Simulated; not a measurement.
## Run report: MoS₂, single-point calculation (part 2 of 2)

MoS₂ (P6₃/mmc, 6 atoms in the cell); DFT, r2SCAN, plane waves, PAW, no spin polarisation; cutoff 500 eV, 12×12×2 k-mesh, fixed occupations. The structure derives from a Materials Project entry. The geometry comes from this level: r2scan-rvv10 (a point of a series of strains). It belongs to a series of runs on one base structure; here: epitaxial_xy strain +3.6%.

Geometry of the input (Å; fractional positions):
```
3.2888  0.0000  0.0000
-1.6444  2.8482  0.0000
0.0000  0.0000  12.2557
Mo 0.6667  0.3333  0.2500
Mo 0.3333  0.6667  0.7500
S  0.3333  0.6667  0.3741
S  0.6667  0.3333  0.8741
S  0.3333  0.6667  0.1259
S  0.6667  0.3333  0.6259
```

### File rho_z.tsv, continued
```
3.268185	1.136242e0
3.404360	9.934996e-1
3.540534	8.131049e-1
3.676708	6.470406e-1
3.812883	5.376597e-1
3.949057	4.917534e-1
4.085232	4.823439e-1
4.221406	4.749391e-1
4.357580	4.557007e-1
4.493755	4.294769e-1
4.629929	4.072209e-1
4.766103	3.920770e-1
4.902278	3.746870e-1
5.038452	3.418291e-1
5.174627	2.894188e-1
5.310801	2.260088e-1
5.446975	1.651177e-1
5.583150	1.159886e-1
5.719324	8.099149e-2
5.855499	5.840808e-2
5.991673	4.594144e-2
6.127847	4.196209e-2
6.264022	4.594144e-2
6.400196	5.840808e-2
6.536370	8.099149e-2
6.672545	1.159886e-1
6.808719	1.651177e-1
6.944894	2.260088e-1
7.081068	2.894188e-1
7.217242	3.418291e-1
7.353417	3.746870e-1
7.489591	3.920770e-1
7.625766	4.072209e-1
7.761940	4.294769e-1
7.898114	4.557007e-1
8.034289	4.749391e-1
8.170463	4.823439e-1
8.306637	4.917534e-1
8.442812	5.376597e-1
8.578986	6.470406e-1
8.715161	8.131049e-1
8.851335	9.934996e-1
8.987509	1.136242e0
9.123684	1.210953e0
9.259858	1.210953e0
9.396032	1.136242e0
9.532207	9.934996e-1
9.668381	8.131049e-1
9.804556	6.470406e-1
9.940730	5.376597e-1
10.076904	4.917534e-1
10.213079	4.823439e-1
10.349253	4.749391e-1
10.485428	4.557007e-1
10.621602	4.294769e-1
10.757776	4.072209e-1
10.893951	3.920770e-1
11.030125	3.746870e-1
11.166299	3.418291e-1
11.302474	2.894188e-1
11.438648	2.260088e-1
11.574823	1.651177e-1
11.710997	1.159886e-1
11.847171	8.099149e-2
11.983346	5.840808e-2
12.119520	4.594144e-2
```

### File v_z.tsv
```
# z_ang	v_es[eV]	v_tot[eV]
# format = dft-planar-average/11
# xc	r2scan
# density_cutoff_ev	2000
# datasets	Mo=:simpson_from_first_knot:soft:shift=0	S=:simpson_from_first_knot:soft:shift=0
# lattice	3.288834837	0.000000000	0.000000000
# lattice	-1.644417418	2.848214518	0.000000000
# lattice	0.000000000	0.000000000	12.255694557
# sites	6
# site	42	1.644417418	0.949404839	3.063923639
# site	42	0.000000000	1.898809678	9.191770918
# site	16	0.000000000	1.898809678	4.584510209
# site	16	1.644417418	0.949404839	10.712357487
# site	16	0.000000000	1.898809678	1.543337070
# site	16	1.644417418	0.949404839	7.671184349
0.000000	1.463260e1	9.624753e0
0.136174	1.456089e1	9.213313e0
0.272349	1.433317e1	8.448834e0
0.408523	1.390577e1	7.423091e0
0.544698	1.320444e1	5.850970e0
0.680872	1.206235e1	3.825785e0
0.817046	1.024886e1	1.077081e0
0.953221	7.920042e0	-2.123930e0
1.089395	5.673906e0	-5.206244e0
1.225569	4.022590e0	-7.515588e0
1.361744	3.014174e0	-9.190105e0
1.497918	2.443527e0	-1.024014e1
1.634093	2.149205e0	-1.083690e1
1.770267	2.080153e0	-1.091585e1
1.906441	2.289830e0	-1.067064e1
2.042616	2.754899e0	-1.015385e1
2.178790	2.999450e0	-9.950047e0
2.314965	2.304759e0	-1.079449e1
2.451139	4.038604e-1	-1.305161e1
2.587313	-2.215962e0	-1.614019e1
2.723488	-4.802489e0	-1.916273e1
2.859662	-6.818542e0	-2.124562e1
2.995836	-7.915111e0	-2.266265e1
3.132011	-7.915111e0	-2.266265e1
3.268185	-6.818542e0	-2.124562e1
3.404360	-4.802489e0	-1.916273e1
3.540534	-2.215962e0	-1.614019e1
3.676708	4.038604e-1	-1.305161e1
3.812883	2.304759e0	-1.079449e1
3.949057	2.999450e0	-9.950047e0
4.085232	2.754899e0	-1.015385e1
4.221406	2.289830e0	-1.067064e1
4.357580	2.080153e0	-1.091585e1
4.493755	2.149205e0	-1.083690e1
4.629929	2.443527e0	-1.024014e1
4.766103	3.014174e0	-9.190105e0
4.902278	4.022590e0	-7.515588e0
5.038452	5.673906e0	-5.206244e0
5.174627	7.920042e0	-2.123930e0
5.310801	1.024886e1	1.077081e0
5.446975	1.206235e1	3.825785e0
5.583150	1.320444e1	5.850970e0
5.719324	1.390577e1	7.423091e0
5.855499	1.433317e1	8.448834e0
5.991673	1.456089e1	9.213313e0
6.127847	1.463260e1	9.624753e0
6.264022	1.456089e1	9.213313e0
6.400196	1.433317e1	8.448834e0
6.536370	1.390577e1	7.423091e0
6.672545	1.320444e1	5.850970e0
6.808719	1.206235e1	3.825785e0
6.944894	1.024886e1	1.077081e0
7.081068	7.920042e0	-2.123930e0
7.217242	5.673906e0	-5.206244e0
7.353417	4.022590e0	-7.515588e0
7.489591	3.014174e0	-9.190105e0
7.625766	2.443527e0	-1.024014e1
7.761940	2.149205e0	-1.083690e1
7.898114	2.080153e0	-1.091585e1
8.034289	2.289830e0	-1.067064e1
8.170463	2.754899e0	-1.015385e1
8.306637	2.999450e0	-9.950047e0
8.442812	2.304759e0	-1.079449e1
8.578986	4.038604e-1	-1.305161e1
8.715161	-2.215962e0	-1.614019e1
8.851335	-4.802489e0	-1.916273e1
8.987509	-6.818542e0	-2.124562e1
9.123684	-7.915111e0	-2.266265e1
9.259858	-7.915111e0	-2.266265e1
9.396032	-6.818542e0	-2.124562e1
9.532207	-4.802489e0	-1.916273e1
9.668381	-2.215962e0	-1.614019e1
9.804556	4.038604e-1	-1.305161e1
9.940730	2.304759e0	-1.079449e1
10.076904	2.999450e0	-9.950047e0
10.213079	2.754899e0	-1.015385e1
10.349253	2.289830e0	-1.067064e1
10.485428	2.080153e0	-1.091585e1
10.621602	2.149205e0	-1.083690e1
10.757776	2.443527e0	-1.024014e1
10.893951	3.014174e0	-9.190105e0
11.030125	4.022590e0	-7.515588e0
11.166299	5.673906e0	-5.206244e0
11.302474	7.920042e0	-2.123930e0
11.438648	1.024886e1	1.077081e0
11.574823	1.206235e1	3.825785e0
11.710997	1.320444e1	5.850970e0
11.847171	1.390577e1	7.423091e0
11.983346	1.433317e1	8.448834e0
12.119520	1.456089e1	9.213313e0
```

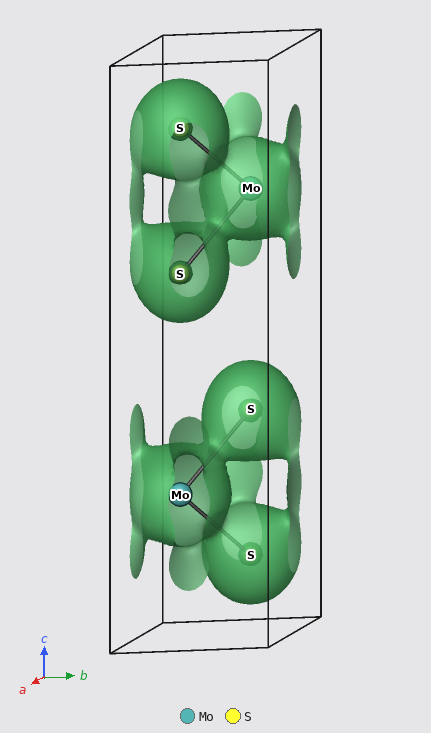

**Figure 1.** Isosurface of the valence pseudo-density at 0.5 e/Å³ (green), seen slightly off an axis. Sticks mark near contacts. The outline is the cell set on symmetry axes. At this value the density is joined into sheets; it holds about 70 % of the electrons treated as valence (semicore included). On the grid the lowest density along these lines, outside the cores, is 0.59 e/Å³ (Mo–S, 2.43 Å). In a PAW calculation such maps are meaningful between the atoms, not at the nuclei.

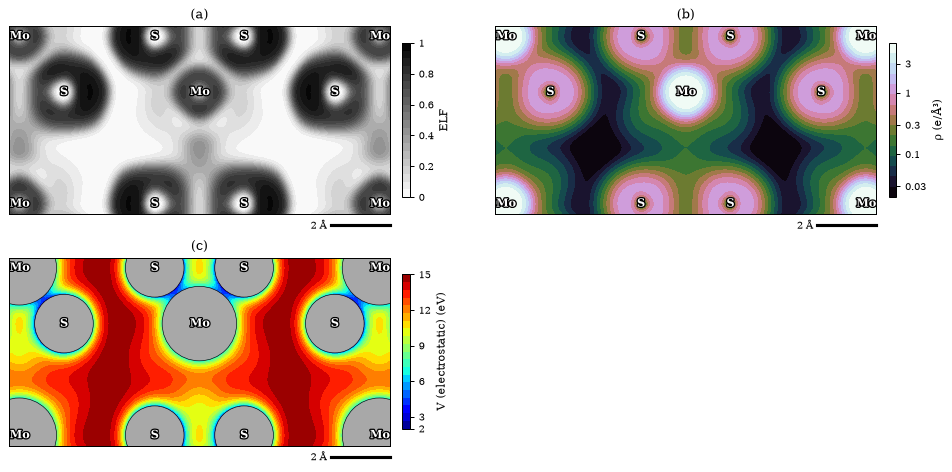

**Figure 2.** (a) electron localisation function; (b) valence charge density (pseudo); (c) electrostatic potential (local pseudopotential plus Hartree) felt by an electron on the (110) plane of the conventional cell. Grey discs, where drawn, cover atomic cores. The section cuts through Mo and S sites. Mo–S (2.43 Å): the density is about 0.59 e/Å³ at the midpoint; the ELF is about 0.50 at the midpoint. Away from the nuclei the density in this plane falls to 0.01 e/Å³ at its lowest. The strong features right at Mo lie inside the PAW spheres (semicore, d or f shells) and say nothing about bonding. Outside the cores the potential energy rises away from the atoms and is highest about 1.9 Å from the nearest atoms; outside the discs it spans about 12 eV, and its zero is arbitrary.

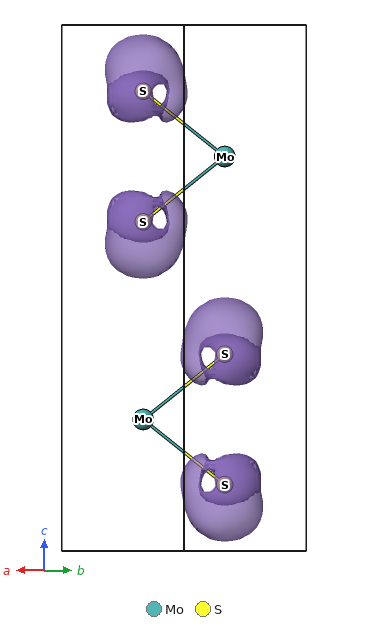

**Figure 3.** Isosurface of the ELF at 0.8 (purple), seen along [110]. Core shells and regions of very low density are left out. Sticks mark near contacts. The outline is the cell set on symmetry axes. Profiles from the grid: Mo–S (2.43 Å): the ELF is about 0.50 at the midpoint.

### Key numbers

- outcome: converged
- space group (tolerance 0.01 Å): P6₃/mmc (194)
- electrons treated: 52
- free energy: −13564.1090 eV
- Fermi energy: 9.985 eV
- gap on the k-point mesh: 0.38 eV
- pressure: −5.11 GPa
- largest force (length of the vector): 0.051 eV/Å
- hardware: 4 threads of Arm Neoverse V1, 24 GiB of memory available, shared host
- wall time: 6.2 s (CPU time 24 s)
- peak memory: 0.67 GiB
